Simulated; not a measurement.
## ZnCd2Te2: geometry relaxation (part 2 of 3)

The same run, continued: ZnCd2Te2 (slab, 5 atoms in the cell); DFT PBE, scalar-relativistic, plane waves, PAW, PAW set soft_1, no spin polarisation; cutoff 420 eV, 6×6×1 k-mesh, Gaussian smearing of 0.05 eV. The structure derives from an entry of the Crystallography Open Database. The input holds or restrains some coordinates.

Geometry of the input (Å; fractional positions):
```
4.6795  0.0000  0.0000
-2.3397  4.0525  0.0000
0.0000  0.0000  20.0807
Te 0.0000  0.0000  0.1992
Cd 0.3333  0.6667  0.2468
Te 0.3333  0.6667  0.4037
Cd 0.6667  0.3333  0.4273
Zn 1.1111  1.2222  0.5379
```

Log, continued:
```
SCF iter   1: F=—  HF=-33788.131309 eV  |F-HF|=—  |Δ(HF+E_count)|=         —  Δρ=4.50e-4  dr2=3.03e-3  ethr=6.08e-5  p=0.207 e·Å  D=9.82e-2 V/Å  ΔV_dip=-1.97 eV  dr2_dipole=1.15e-3  V_vac-E_F(+/−)=3.74/5.72 eV  ⟨swp⟩=6.6  Hψ=2019  notcnv=0  defer=47
efield: sawtooth ramp at fractional position 0.8485 (handed on by an earlier solve), width 0.0400; the density the first Hamiltonian is built on has a dipole p = 0.207 e·Å; the dipole correction subtracts the counter field D = 9.82e-2 V/Å, which shifts the + side's vacuum level by -1.97 eV against the − side's; the planar-averaged density in the ramp window peaks in size at 4.8e-6 e/Å³
preconditioner: auto → LDOS  [metal: Δε(μ)=0.001 eV  Ē_g=9.924 eV  σ=0.050 eV  W_gap=0.01  n_scr=66 (ndim 8)  ℏωp=13.2 eV  f_vac=0.514  D(μ)=1.25/eV (n_scr^D=4)  β→1.0]
SCF iter   2: F=—  HF=-33788.132974 eV  |F-HF|=—  |Δ(HF+E_count)|=   1.66e-3  Δρ=6.88e-4  dr2=8.71e-3  ethr=3.61e-6  p=0.234 e·Å  D=1.11e-1 V/Å  ΔV_dip=-2.23 eV  dr2_dipole=2.05e-3  V_vac-E_F(+/−)=3.49/5.72 eV  ⟨swp⟩=3.1  Hψ=1182  notcnv=0  defer=43
SCF iter   3: F=—  HF=-33788.130823 eV  |F-HF|=—  |Δ(HF+E_count)|=   2.15e-3  Δρ=1.09e-4  dr2=1.94e-4  ethr=3.61e-6  p=0.215 e·Å  D=1.02e-1 V/Å  ΔV_dip=-2.06 eV  dr2_dipole=3.67e-5  V_vac-E_F(+/−)=3.66/5.72 eV  ⟨swp⟩=2.3  Hψ=961  notcnv=0  defer=43
SCF iter   4: F=—  HF=-33788.130864 eV  |F-HF|=—  |Δ(HF+E_count)|=   4.13e-5  Δρ=4.60e-5  dr2=2.13e-5  ethr=2.31e-7  p=0.217 e·Å  D=1.03e-1 V/Å  ΔV_dip=-2.07 eV  dr2_dipole=1.83e-6  V_vac-E_F(+/−)=3.65/5.72 eV  ⟨swp⟩=2.0  Hψ=1050  notcnv=0  defer=43
SCF iter   5: F=—  HF=-33788.130860 eV  |F-HF|=—  |Δ(HF+E_count)|=   3.97e-6  Δρ=1.45e-5  dr2=3.49e-6  ethr=2.54e-8  p=0.217 e·Å  D=1.03e-1 V/Å  ΔV_dip=-2.07 eV  dr2_dipole=3.56e-7  V_vac-E_F(+/−)=3.64/5.72 eV  ⟨swp⟩=2.1  Hψ=1083  notcnv=0  defer=43
SCF iter   6: F=-33788.130860 eV  HF=-33788.130860 eV  |F-HF|=6.91e-8  |Δ(HF+E_count)|=   5.76e-7  Δρ=3.69e-6  dr2=1.12e-7  ethr=1.05e-9  p=0.217 e·Å  D=1.03e-1 V/Å  ΔV_dip=-2.07 eV  dr2_dipole=2.70e-8  V_vac-E_F(+/−)=3.64/5.72 eV  ⟨swp⟩=15.3  Hψ=3292  notcnv=0
SCF 5 converged in 6 iterations: F = -33788.130860 eV  dr2 = 1.12e-7
relax step   5: F+E_penalty+E_count = -33788.13085967 eV  Δ(F+E_penalty+E_count) = -7.455e-3 eV  max|allowed force component| = 1.225e-2 eV/Å  Δτ_max = 0.1983 Å  (6 SCF iters, dr2 threshold 8.85e-7 eV, accepted)
iter 1 solved again at ethr=1.34e-10 eV; its pass at ethr=3.10e-3 eV (dr2=1.12e-7 eV) is discarded
SCF iter   1: F=—  HF=-33788.130864 eV  |F-HF|=—  |Δ(HF+E_count)|=         —  Δρ=3.68e-6  dr2=1.12e-7  ethr=1.34e-10  p=0.217 e·Å  D=1.03e-1 V/Å  ΔV_dip=-2.07 eV  dr2_dipole=2.74e-8  V_vac-E_F(+/−)=3.64/5.72 eV  ⟨swp⟩=1.0  Hψ=1638  notcnv=0
efield: sawtooth ramp at fractional position 0.8485 (handed on by an earlier solve), width 0.0400; the density the first Hamiltonian is built on has a dipole p = 0.217 e·Å; the dipole correction subtracts the counter field D = 1.03e-1 V/Å, which shifts the + side's vacuum level by -2.07 eV against the − side's; the planar-averaged density in the ramp window peaks in size at 4.9e-6 e/Å³
preconditioner: auto → LDOS  [metal: Δε(μ)=0.001 eV  Ē_g=9.907 eV  σ=0.050 eV  W_gap=0.01  n_scr=66 (ndim 8)  ℏωp=13.2 eV  f_vac=0.514  D(μ)=1.25/eV (n_scr^D=4)  β→1.0]
SCF iter   2: F=-33788.130860 eV  HF=-33788.130860 eV  |F-HF|=8.20e-8  |Δ(HF+E_count)|=   4.10e-6  Δρ=3.21e-6  dr2=9.01e-8  ethr=1.19e-10  p=0.217 e·Å  D=1.03e-1 V/Å  ΔV_dip=-2.07 eV  dr2_dipole=1.98e-9  V_vac-E_F(+/−)=3.64/5.72 eV  ⟨swp⟩=4.0  Hψ=2786  notcnv=0
SCF 6 converged in 2 iterations: F = -33788.130860 eV  dr2 = 9.01e-8
relax step   6: F+E_penalty+E_count = -33788.13085970 eV  Δ(F+E_penalty+E_count) = -2.610e-8 eV  max|allowed force component| = 1.223e-2 eV/Å  Δτ_max = 0.0000 Å  (2 SCF iters, accepted)
SCF iter   1: F=—  HF=-33788.131196 eV  |F-HF|=—  |Δ(HF+E_count)|=         —  Δρ=1.19e-4  dr2=2.10e-4  ethr=3.23e-6  p=0.217 e·Å  D=1.03e-1 V/Å  ΔV_dip=-2.07 eV  dr2_dipole=9.08e-5  V_vac-E_F(+/−)=3.64/5.72 eV  ⟨swp⟩=6.4  Hψ=1785  notcnv=0  defer=46
efield: sawtooth ramp at fractional position 0.8485 (handed on by an earlier solve), width 0.0400; the density the first Hamiltonian is built on has a dipole p = 0.217 e·Å; the dipole correction subtracts the counter field D = 1.03e-1 V/Å, which shifts the + side's vacuum level by -2.07 eV against the − side's; the planar-averaged density in the ramp window peaks in size at 5.9e-6 e/Å³
preconditioner: auto → LDOS  [metal: Δε(μ)=0.001 eV  Ē_g=9.900 eV  σ=0.050 eV  W_gap=0.01  n_scr=66 (ndim 8)  ℏωp=13.2 eV  f_vac=0.513  D(μ)=1.25/eV (n_scr^D=4)  β→1.0]
SCF iter   2: F=—  HF=-33788.131282 eV  |F-HF|=—  |Δ(HF+E_count)|=   8.57e-5  Δρ=1.79e-4  dr2=5.60e-4  ethr=2.50e-7  p=0.224 e·Å  D=1.07e-1 V/Å  ΔV_dip=-2.14 eV  dr2_dipole=1.39e-4  V_vac-E_F(+/−)=3.58/5.72 eV  ⟨swp⟩=2.0  Hψ=1034  notcnv=0  defer=46
SCF iter   3: F=—  HF=-33788.131156 eV  |F-HF|=—  |Δ(HF+E_count)|=   1.26e-4  Δρ=3.11e-5  dr2=1.31e-5  ethr=2.50e-7  p=0.220 e·Å  D=1.04e-1 V/Å  ΔV_dip=-2.10 eV  dr2_dipole=1.14e-6  V_vac-E_F(+/−)=3.62/5.72 eV  ⟨swp⟩=2.0  Hψ=879  notcnv=0  defer=46
SCF iter   4: F=—  HF=-33788.131230 eV  |F-HF|=—  |Δ(HF+E_count)|=   7.39e-5  Δρ=1.22e-5  dr2=1.00e-6  ethr=1.56e-8  p=0.220 e·Å  D=1.05e-1 V/Å  ΔV_dip=-2.10 eV  dr2_dipole=6.88e-8  V_vac-E_F(+/−)=3.62/5.72 eV  ⟨swp⟩=2.0  Hψ=964  notcnv=0  defer=46
SCF iter   5: F=—  HF=-33788.131230 eV  |F-HF|=—  |Δ(HF+E_count)|=   1.48e-7  Δρ=5.03e-6  dr2=1.88e-7  ethr=1.19e-9  p=0.220 e·Å  D=1.05e-1 V/Å  ΔV_dip=-2.10 eV  dr2_dipole=8.82e-9  V_vac-E_F(+/−)=3.62/5.72 eV  ⟨swp⟩=2.0  Hψ=1061  notcnv=0  defer=46
SCF iter   6: F=-33788.131230 eV  HF=-33788.131230 eV  |F-HF|=3.91e-9  |Δ(HF+E_count)|=   4.01e-8  Δρ=9.81e-7  dr2=6.71e-9  ethr=1.19e-10  p=0.220 e·Å  D=1.05e-1 V/Å  ΔV_dip=-2.10 eV  dr2_dipole=1.49e-9  V_vac-E_F(+/−)=3.62/5.72 eV  ⟨swp⟩=14.2  Hψ=2961  notcnv=0
SCF 7 converged in 6 iterations: F = -33788.131230 eV  dr2 = 6.71e-9
relax step   7: F+E_penalty+E_count = -33788.13122997 eV  Δ(F+E_penalty+E_count) = -3.703e-4 eV  max|allowed force component| = 5.743e-4 eV/Å  Δτ_max = 0.0593 Å  (6 SCF iters, accepted)
```

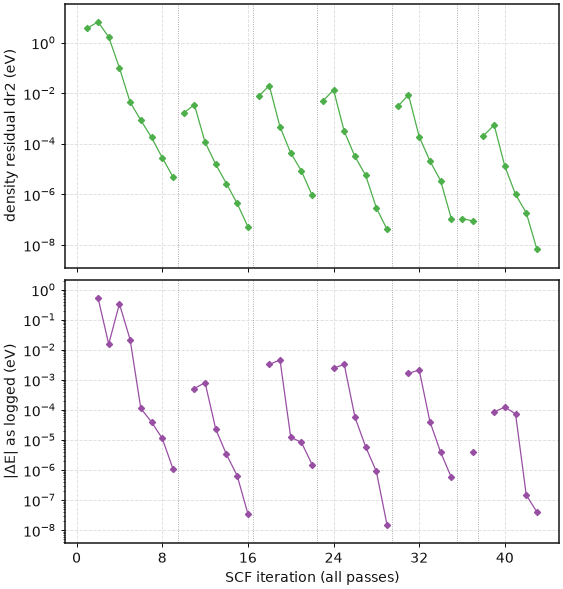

Fig. 1: Convergence of the self-consistent field: density residual dr2 and size of the energy change against the SCF iteration. The dotted lines part the SCF passes of the relaxation: geometry steps, rejected trials and re-solves on a re-selected basis. The 7 passes take 2 to 9 iterations each, 43 in all.

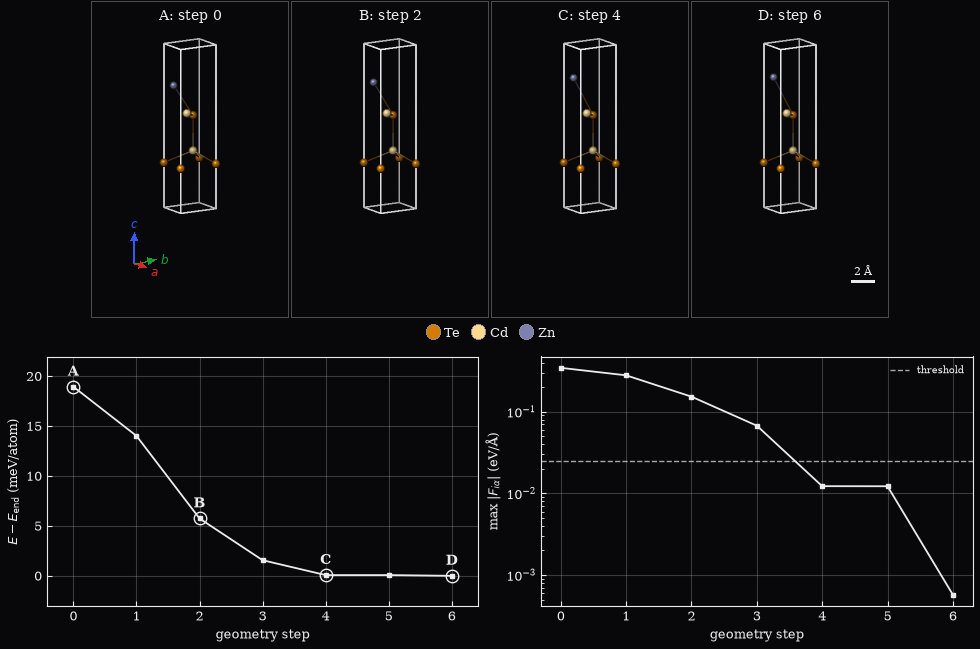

Fig. 2: Frames of the restrained relaxation (ball-and-stick view of the cell of the calculation, with the vacuum cut short, seen slightly off an axis) above the curves, on which the letters mark them (the first geometry is step 0 here and step 1 in the log).

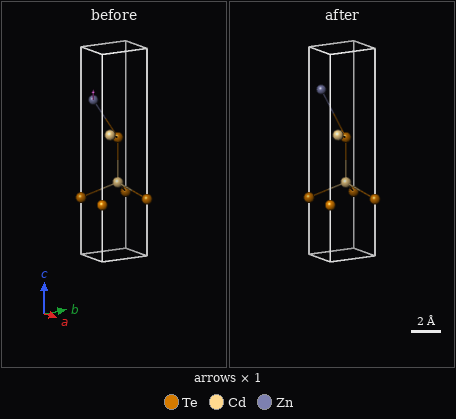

Fig. 3: Before (left) and after (right) the restrained relaxation, at one scale (ball-and-stick view of the cell of the calculation, with the vacuum cut short, seen slightly off an axis). The pink arrows give the displacements, at true length. The largest move is that of Zn5, 0.73 Å. Te and Cd stay in place. The lattice vectors keep their values. Distances before and after: Te3–Zn5 3.241 → 3.866 Å. Among the angles that change: Cd2–Te3–Zn5 146.2° → 152.2°, Cd4–Te3–Zn5 113.8° → 107.8°, Cd4–Te3–Zn5 65.3° → 67.5°. Over 6 geometry steps the energy falls by 18.9 meV per atom. The largest force component left free by the constraints goes from 0.34 to 0.00057 eV/Å. (Atoms are counted from 1 in the order of the input.)

```
SCF converged after 6 iterations
Free energy (F): -33788.131230 eV
Harris-Foulkes:  -33788.131230 eV  (|F-HF|=3.91e-9)
Internal energy: -33788.129663 eV  (E = F + TS)
E sigma→0 (E₀):  -33788.130446 eV
Entropy (-TS):   -0.001567 eV (-0.313 meV/atom)
Fermi energy:    0.588661 eV
Dipole field:    D = 0.104632 V/Å  (p = 0.220192 e·Å, saw-weighted, corrected)
Work function:   Φ+ = 3.6165 eV   Φ− = 5.7176 eV
Levels:          The Fermi level and band energies are counted from a zero that moves with the ramp; work functions are not
--- Per-component energies (eV) ---
  E_band       = -2175.581550
  E_kinetic    = 1367.569184
  E_local      = -49626.636585  (includes V_loc(G=0)·N_el)
  E_nonlocal   = 1190.115439
  E_hartree    = 23928.658018
  E_xc         = -631.615113
  E_vxc        = -640.102282  (∫ρ·V_xc dr)
  E_paw        = -19438.190757  (= ΣΔE_a)
  E_vpaw       = -2325.837454  (= ΣTr[D̂ρ^β])
  E_aug_tail   = 0.000612  (compensation charges beyond the density's cutoff)
  E_efield     = 0.011520  (sawtooth field / dipole correction)
  E_vefield    = 1.997927  (∫n·V_field dr)
  E_ewald      = 9421.958021
  E_smearing   = -0.001567  (= −TS)
  E_closure    = 0.000000  (closes the sum)
  Σ components = -33788.131230   (vs F -33788.131230, Δ=0.00e0)
--- Forces (eV/Å), atoms counted from 1 ---
  atom   1  Te    -0.00000000     0.00346232     0.44064751
  atom   2  Cd    -0.00000000     0.00286172    -0.41300293
  atom   3  Te    -0.00000000     0.06950628    -0.15446817
  atom   4  Cd     0.00000000    -0.03427121     0.12623442
  atom   5  Zn     0.00000000    -0.04155597     0.00057429
  max |Σ_I F_I| component: 1.49e-5 eV/Å
--- Band table (eV; the first three rows and the last of 13) ---
  k-point 0: bands = ["-103.0010", "-101.3464", "-64.0912", "-64.0393", "-64.0391", "-62.4416", "-62.3799", "-62.3798", "-36.7990", "-36.7988", "-36.7187", "-36.7159", "-36.7001", "-35.0299", "-35.0299", "-34.9729", "-34.9725", "-34.9561", "-11.6972", "-9.5902", "-9.1685", "-9.1675", "-8.8711", "-8.8666", "-8.7031", "-7.3764", "-7.3760", "-7.2155", "-7.2152", "-7.2141", "-6.1306", "-6.1271", "-6.1260", "-6.1200", "-6.1130", "-3.6420", "-2.2125", "-1.2622", "-1.2568", "-0.7263", "0.3080", "0.5884", "0.5889", "2.0408", "2.6678", "3.9255", "4.1539", "4.4617", "5.1284", "5.3817", "5.5919"]
  k-point 1: bands = ["-103.0010", "-101.3464", "-64.0912", "-64.0393", "-64.0391", "-62.4416", "-62.3799", "-62.3798", "-36.7991", "-36.7988", "-36.7187", "-36.7159", "-36.7000", "-35.0299", "-35.0298", "-34.9729", "-34.9725", "-34.9561", "-11.6240", "-9.5342", "-9.1346", "-9.1301", "-8.8809", "-8.8721", "-8.6714", "-7.3612", "-7.3525", "-7.2242", "-7.2111", "-7.1574", "-6.1321", "-6.1234", "-6.1233", "-6.1200", "-6.1154", "-3.5707", "-2.5817", "-2.0893", "-1.5912", "-0.7902", "-0.1619", "0.3336", "1.2556", "2.4275", "3.0893", "3.7927", "4.1173", "4.3383", "4.5773", "5.0925", "5.5655"]
  k-point 2: bands = ["-103.0010", "-101.3464", "-64.0912", "-64.0393", "-64.0391", "-62.4416", "-62.3799", "-62.3798", "-36.7994", "-36.7987", "-36.7187", "-36.7160", "-36.6998", "-35.0299", "-35.0296", "-34.9730", "-34.9725", "-34.9560", "-11.4782", "-9.4261", "-9.0674", "-9.0286", "-8.9035", "-8.8729", "-8.5757", "-7.3363", "-7.3103", "-7.2332", "-7.1964", "-6.9914", "-6.1357", "-6.1227", "-6.1211", "-6.1180", "-6.1134", "-4.3641", "-2.9959", "-2.1694", "-2.1323", "-1.4175", "-0.1566", "-0.0985", "1.5214", "2.1517", "2.5805", "3.4231", "4.0517", "4.3281", "4.9454", "5.5341", "5.9944"]
  k-point 12: bands = ["-103.0010", "-101.3464", "-64.0912", "-64.0393", "-64.0391", "-62.4416", "-62.3799", "-62.3798", "-36.7993", "-36.7990", "-36.7188", "-36.7159", "-36.6997", "-35.0299", "-35.0296", "-34.9729", "-34.9726", "-34.9559", "-11.4057", "-9.3753", "-9.0386", "-8.9790", "-8.9141", "-8.8743", "-8.4810", "-7.3339", "-7.2866", "-7.2326", "-7.1951", "-6.8614", "-6.1357", "-6.1283", "-6.1187", "-6.1167", "-6.1123", "-4.7273", "-3.1464", "-2.8835", "-2.0177", "-1.2666", "-0.7970", "-0.0157", "1.1193", "2.6048", "3.0155", "3.3079", "3.7225", "4.2344", "5.1396", "5.6701", "5.7834"]
--- Relaxed structure (7 steps of the walk, 7 accepted, 0 SCFs on fresh bases) ---
  F+E_penalty+E_count = -33788.13122997 eV   max|allowed force component| = 5.743e-4 eV/Å
  atoms:
    - { symbol: Te, position: [0.0, 0.0, 0.1991959646] }
    - { symbol: Cd, position: [0.33333333335, 0.6666666667000001, 0.2467634796] }
    - { symbol: Te, position: [0.33333333335, 0.6666666667000001, 0.4037116126] }
    - { symbol: Cd, position: [0.6666666666500001, 0.33333333330000003, 0.4273116019] }
    - { symbol: Zn, position: [1.1111111110999998, 1.2222222222, 0.574051035924171] }
```

Trajectory as extended XYZ (Å, eV, eV/Å), 7 frames, from step=1 to step=7:
```
5
Lattice="4.6795 0.0000 0.0000 -2.3397 4.0525 0.0000 0.0000 0.0000 20.0807" Properties=species:S:1:pos:R:3:forces:R:3 step=1 energy=-33788.03654
Te    0.0000    0.0000    4.0000    0.0000   0.0070   0.4285
Cd    0.0000    2.7017    4.9552    0.0000   0.0123  -0.3731
Te    0.0000    2.7017    8.1068    0.0000   0.2973  -0.6136
Cd    2.3397    1.3508    8.5807    0.0000  -0.0920   0.2136
Zn    2.3397    4.9531   10.8007    0.0000  -0.2245   0.3445
5
Lattice="4.6795 0.0000 0.0000 -2.3397 4.0525 0.0000 0.0000 0.0000 20.0807" Properties=species:S:1:pos:R:3:forces:R:3 step=2 energy=-33788.06114
Te    0.0000    0.0000    4.0000    0.0000   0.0068   0.4307
Cd    0.0000    2.7017    4.9552    0.0000   0.0108  -0.3785
Te    0.0000    2.7017    8.1068    0.0000   0.2570  -0.5369
Cd    2.3397    1.3508    8.5807    0.0000  -0.0846   0.2055
Zn    2.3397    4.9531   10.8798    0.0000  -0.1900   0.2791
5
Lattice="4.6795 0.0000 0.0000 -2.3397 4.0525 0.0000 0.0000 0.0000 20.0807" Properties=species:S:1:pos:R:3:forces:R:3 step=3 energy=-33788.10250
Te    0.0000    0.0000    4.0000    0.0000   0.0060   0.4341
Cd    0.0000    2.7017    4.9552    0.0000   0.0075  -0.3895
Te    0.0000    2.7017    8.1068    0.0000   0.1773  -0.3800
Cd    2.3397    1.3508    8.5807    0.0000  -0.0669   0.1826
Zn    2.3397    4.9531   11.0748    0.0000  -0.1240   0.1529
5
Lattice="4.6795 0.0000 0.0000 -2.3397 4.0525 0.0000 0.0000 0.0000 20.0807" Properties=species:S:1:pos:R:3:forces:R:3 step=4 energy=-33788.12340
Te    0.0000    0.0000    4.0000    0.0000   0.0049   0.4374
Cd    0.0000    2.7017    4.9552    0.0000   0.0051  -0.4005
Te    0.0000    2.7017    8.1068    0.0000   0.1200  -0.2621
Cd    2.3397    1.3508    8.5807    0.0000  -0.0511   0.1578
Zn    2.3397    4.9531   11.2698    0.0000  -0.0790   0.0674
5
Lattice="4.6795 0.0000 0.0000 -2.3397 4.0525 0.0000 0.0000 0.0000 20.0807" Properties=species:S:1:pos:R:3:forces:R:3 step=5 energy=-33788.13086
Te    0.0000    0.0000    4.0000    0.0000   0.0038   0.4399
Cd    0.0000    2.7017    4.9552    0.0000   0.0033  -0.4103
Te    0.0000    2.7017    8.1068    0.0000   0.0791  -0.1752
Cd    2.3397    1.3508    8.5807    0.0000  -0.0377   0.1333
Zn    2.3397    4.9531   11.4681    0.0000  -0.0484   0.0123
5
Lattice="4.6795 0.0000 0.0000 -2.3397 4.0525 0.0000 0.0000 0.0000 20.0807" Properties=species:S:1:pos:R:3:forces:R:3 step=6 energy=-33788.13086
Te    0.0000    0.0000    4.0000    0.0000   0.0038   0.4399
Cd    0.0000    2.7017    4.9552    0.0000   0.0033  -0.4103
Te    0.0000    2.7017    8.1068    0.0000   0.0790  -0.1751
Cd    2.3397    1.3508    8.5807    0.0000  -0.0377   0.1332
Zn    2.3397    4.9531   11.4681    0.0000  -0.0484   0.0122
5
Lattice="4.6795 0.0000 0.0000 -2.3397 4.0525 0.0000 0.0000 0.0000 20.0807" Properties=species:S:1:pos:R:3:forces:R:3 step=7 energy=-33788.13123
Te    0.0000    0.0000    4.0000    0.0000   0.0035   0.4406
Cd    0.0000    2.7017    4.9552    0.0000   0.0029  -0.4130
Te    0.0000    2.7017    8.1068    0.0000   0.0695  -0.1545
Cd    2.3397    1.3508    8.5807    0.0000  -0.0343   0.1262
Zn    2.3397    4.9531   11.5274    0.0000  -0.0416   0.0006
```

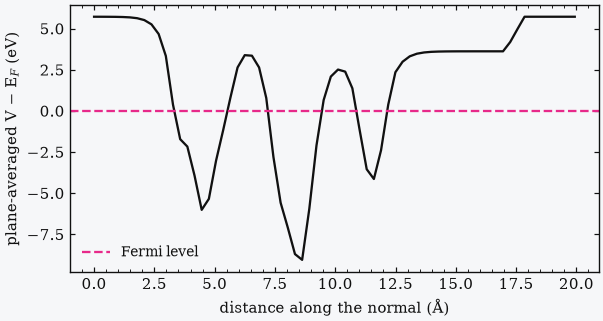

Fig. 4: Plane average of the electrostatic potential energy of an electron across the cell, from the Fermi level. The vacuum level lies 3.62 eV above the Fermi level on the upper side and 5.72 eV on the lower.

Timing: a run of the PBE relaxation behind this (5 atoms in its input) took 2.3 min (wall time) on one thread of Intel Xeon Platinum 8259CL (Skylake/Cascade Lake), with a peak memory of 0.7 GiB. Launch command: `dft run input.yaml --threads 1 --pin off --max-ram 3072MiB --backend cpu --events-out ev --progress --plain --runs-dir out`. The host was shared with other jobs. The program was a development build.
